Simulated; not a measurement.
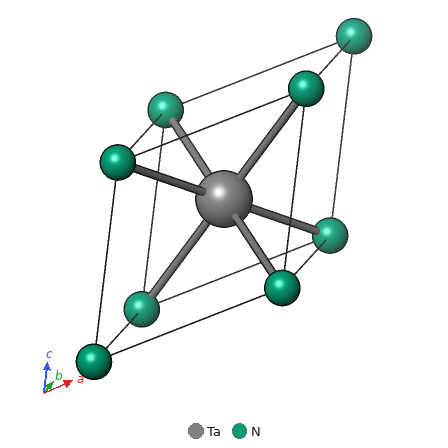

System: TaN, space group Fm-3m (No. 225). The picture shows the cell.

The given structure:
```xyz
2
Lattice="0.0000 2.1878 2.1878 2.1878 0.0000 2.1878 2.1878 2.1878 0.0000" Properties=species:S:1:pos:R:3 pbc="T T T"
Ta    2.1878    2.1878    2.1878
N     0.0000    0.0000    0.0000
```

Displacement pattern for amplitude 1 (x, y, z for each atom, in the order of the cell):
```tsv
atom	x	y	z
Ta1	-0.04	-0.04	-0.04
N2	0.58	0.58	0.58
```

How it was computed, with an electronic-structure code: a normal mode of the cell frozen into a crystal at growing amplitude, by plane-wave density functional theory with PAW datasets, free energies less that of the undisturbed cell; scalar-relativistic. Level: PBEsol, no spin polarisation.

- wave cutoff: 420 eV
- k mesh: 24×24×24
- occupations: Gaussian
- smearing width: 0.15 eV
- k shift: (0, 0, 0) (mesh steps)
- start: relaxed

The points at mode amplitude −0.15, −0.05, 0.1 and 0.2 follow from computed ones by symmetry.

Describe the result: the energy change and force along the mode against mode amplitude. The mode amplitude takes the values −0.200, −0.150, −0.100, −0.050, 0.000, 0.025, 0.050, 0.075, 0.100, 0.125, 0.150, 0.175, 0.200 Å.

The energy rises on both sides of the starting structure, which is therefore the lowest of these points. The energy change is 207.3 meV/cell at mode amplitude −0.200 Å and 207.3 meV/cell at 0.200 Å; the lowest computed point is at mode amplitude 0.000 Å (0.0 meV/cell), and no other minimum shows. The force along the mode falls from 2.23 eV/Å at mode amplitude −0.200 Å to −2.23 eV/Å at 0.200 Å, and changes sign near 0.000 Å. The harmonic force constant k (E = k x²/2 near the start) is 9.34 eV/Å². The phonon wavenumber is 411 cm⁻¹.

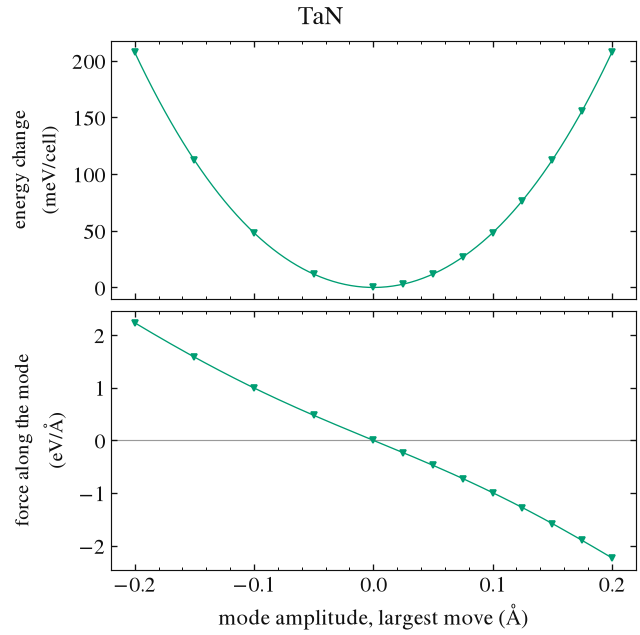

Time and hardware: 9 of the runs behind this (PBEsol single point; inputs of 2 atoms) needed 14 to 27 s of wall time each (median 25 s), on 1 to 2 threads of Arm Neoverse V1. Launch command of the longest: `dft run input.yaml --threads 2 --pin off --max-ram 5120MiB --backend cpu --events-out ev --progress --plain --runs-dir out`. The hosts were shared, so the times are rough. The program was a development build.
